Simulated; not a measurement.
A series of calculations on Al8As7Se

**1. Relaxation**

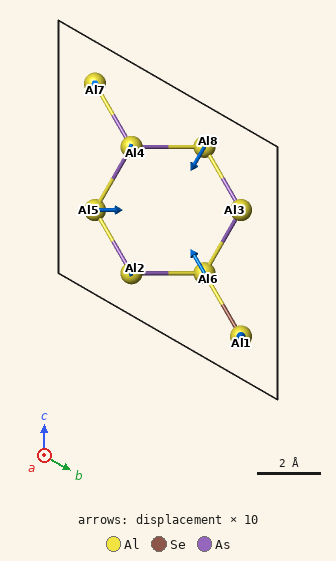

A relaxation of a defect cell of composition Al8As7Se. The starting structure is drawn; blue arrows show the displacements, magnified 10 times.

A ball-and-stick model of the cell of the calculation, seen along the a axis.

Case: Se on a As site (b), charge +0, atoms relaxed at the host's cell.

Level of theory: DFT PBE, scalar-relativistic, plane waves, PAW. Set-up: plane-wave cutoff 420 eV; k-point mesh 3 × 3 × 3; occupations gaussian; smearing width 0.01 eV; collinear spin; atoms relaxed in a fixed cell; force threshold 0.025 eV/Å; at most 45 steps.

Q: What did the optimiser do to the structure, and how much energy did it gain?

A: Over 3 geometry steps the energy falls by 0.128 eV per cell of the calculation. The largest force component goes from 0.71 to 0.018 eV/Å. The largest moves, 0.093 Å, are those of Al atoms. By element the largest moves are Al 0.093 Å, As 0.026 Å, Se 0.007 Å. The lattice vectors keep their values. Among the contacts that change: Al–Se 2.478 → 2.573 Å, Al–Se 2.488 → 2.552 Å, Al–As 2.488 → 2.471 Å. Among the angles between lasting bonds that change: Al–As–Al 109.3° → 104.3°, Se–Al–As 109.3° → 106.8°, As–Al–As 109.3° → 111.8°. The program noted that the starting moments weren't kept. The run took 24 s on 4 threads of AMD EPYC 9R45 96-Core Processor (Zen 5) (shared host), peak memory 1.3 GiB.

Limits of the set-up: the periodic images lie only 6.6 Å apart, so the values are limited by the cell's size.

**2. Relaxation**

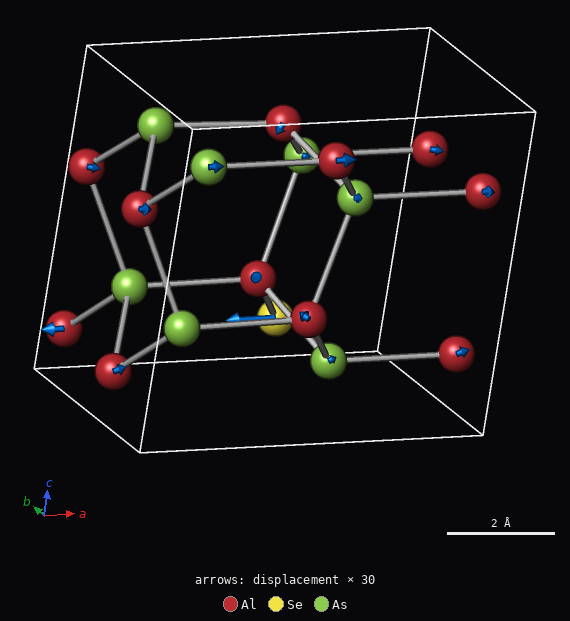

A relaxation of a defect cell of composition Al$_{8}$As$_{7}$Se (cell charge −1). The starting structure is drawn; blue arrows show the displacements, magnified 30 times.

The picture is a ball-and-stick view of the cell of the calculation, seen slightly off an axis.

Case: Se on a As site (b), charge -1, atoms relaxed at the host's cell.

Computed with an electronic-structure code, DFT PBE, scalar-relativistic, plane waves, PAW.

Input file:
```yaml
crystal:
  lattice:
    - [0.0, 0.0, -6.6411715134]
    - [8.0833077205, 0.0, 0.0]
    - [-4.0416538602, -7.0003498325, 0.0]
  atoms:
    - { symbol: Al, position: [1.0100485602, 0.8333333333, 0.1666666667] }
    - { symbol: Al, position: [0.9996733661, 0.3324752304, 0.1649504607] }
    - { symbol: Al, position: [0.9996733661, 0.8350495393, 0.6675247696] }
    - { symbol: Al, position: [0.9996733661, 0.3324752304, 0.6675247696] }
    - { symbol: Al, position: [0.495311275, 0.1794346479, 0.339717324] }
    - { symbol: Al, position: [0.495311275, 0.660282676, 0.339717324] }
    - { symbol: Al, position: [0.4958225976, 0.1666666667, 0.8333333333] }
    - { symbol: Al, position: [0.495311275, 0.660282676, 0.8205653521] }
    - { symbol: Se, position: [0.6258050305, 0.8333333333, 0.1666666667] }
    - { symbol: As, position: [0.6270348101, 0.3318253633, 0.1636507265] }
    - { symbol: As, position: [0.6270348101, 0.8363492735, 0.6681746367] }
    - { symbol: As, position: [0.6270348101, 0.3318253633, 0.6681746367] }
    - { symbol: As, position: [0.1234621168, 0.1678992645, 0.3339496322] }
    - { symbol: As, position: [0.1234621168, 0.6660503678, 0.3339496322] }
    - { symbol: As, position: [0.1238791077, 0.1666666667, 0.8333333333] }
    - { symbol: As, position: [0.1234621168, 0.6660503678, 0.8321007355] }
  host:
    lattice:
      - [4.0416538602, 0.0, 0.0]
      - [-2.0208269301, 3.5001749163, 0.0]
      - [0.0, 0.0, 6.6411715134]
    atoms:
      - { symbol: Al, position: [0.3333333333, 0.6666666667, 0.0006951204] }
      - { symbol: Al, position: [0.6666666667, 0.3333333333, 0.5006951204] }
      - { symbol: As, position: [0.3333333333, 0.6666666667, 0.3753048796] }
      - { symbol: As, position: [0.6666666667, 0.3333333333, 0.8753048796] }
total_charge: -1
basis:
  ecutwfc: 420
  xc_grid: 2
kpoints:
  mp_grid: { grid: [3, 3, 3], shift: [0.0, 0.0, 0.0] }
hamiltonian:
  xc: pbe
scf:
  occupations: { method: gaussian, width: 0.01 }
output:
  forces: true
  stress: false
  eigenvalues: true
  charged_corrections:
    defect_position: [0.62469512, 0.83333333, 0.16666667]
    epsilon: [[11.2462, 0.0, 0.0], [0.0, 11.2462, 0.0], [0.0, 0.0, 12.0316]]
relax:
  adjacent_minimum: "off"
  f_tol: 0.025
  max_steps: 45
```

Launched with:
```bash
dft run input.yaml --threads 4 --pin off --max-ram 8192MiB --backend cpu --events-out ev --progress --plain --runs-dir out
```

Describe the change and its energy.

The atom that moves furthest is Se9 (0.033 Å along −a). Largest moves by element: Se 0.033 Å, Al 0.015 Å, As 0.010 Å. The cell stays as it was. Near-neighbour distances that change, for instance: Al1–Se9 2.552 → 2.569 Å, Al2–As13 2.476 → 2.472 Å. The energy falls by 3.2 meV per cell of the calculation in 1 accepted move (2 points after the start). Largest force component: 0.13 eV/Å at the start, 0.018 eV/Å at the end. 1 step only repeated the SCF at the same geometry.

Limits of the set-up: the periodic images lie only 6.6 Å apart, so the values are limited by the cell's size; the cell is charged, on a uniform background, and energies carry no finite-size correction.

**3. Defect**

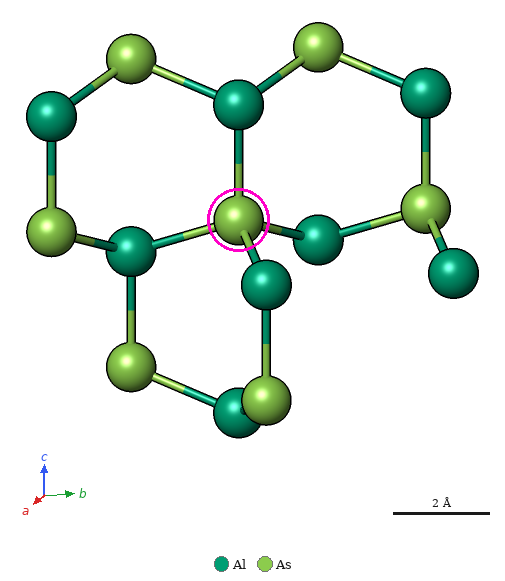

Perfect AlAs. The picture is a ball-and-stick view of the atoms within 5.4 Å of one point, in a slice 4.2 Å thick across the line of sight, seen from a free direction.

Method: DFT PBE, scalar-relativistic, plane waves, PAW. Settings: plane-wave cutoff 420 eV; k-point mesh 3 × 3 × 3; occupations gaussian; smearing width 0.01 eV; collinear spin. The cell is small and the k-mesh coarse, so the numbers are rough. The axes drawn are those of the host's conventional cell.

An arsenic atom is replaced by selenium at the ringed place, in charge state 0. The supercell has 16 sites, and the atoms are relaxed at the host's cell.

How do the neighbours respond?

Answer. In the host the As atom has 4 Al at 2.48 to 2.49 Å; the Se atom ends with 4 Al at 2.55 to 2.57 Å. Of the host's atoms, an aluminium atom moves furthest from its site, by 0.09 Å. Relaxing the atoms from the host's sites lowers the energy by 0.13 eV. At a tolerance of 0.02 Å the relaxed supercell has space group P3m1.

The relaxed defect, seen from the same direction:

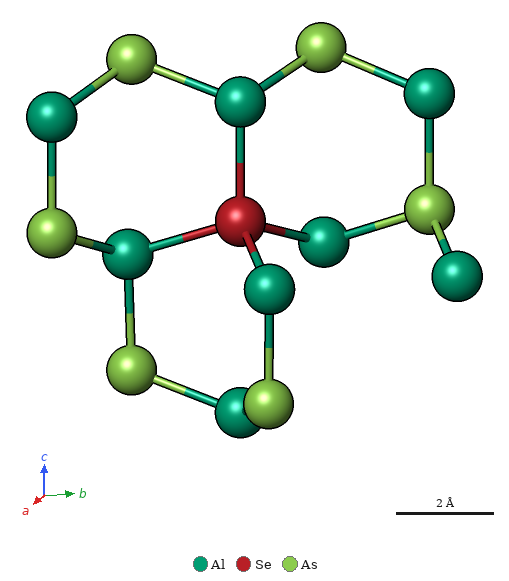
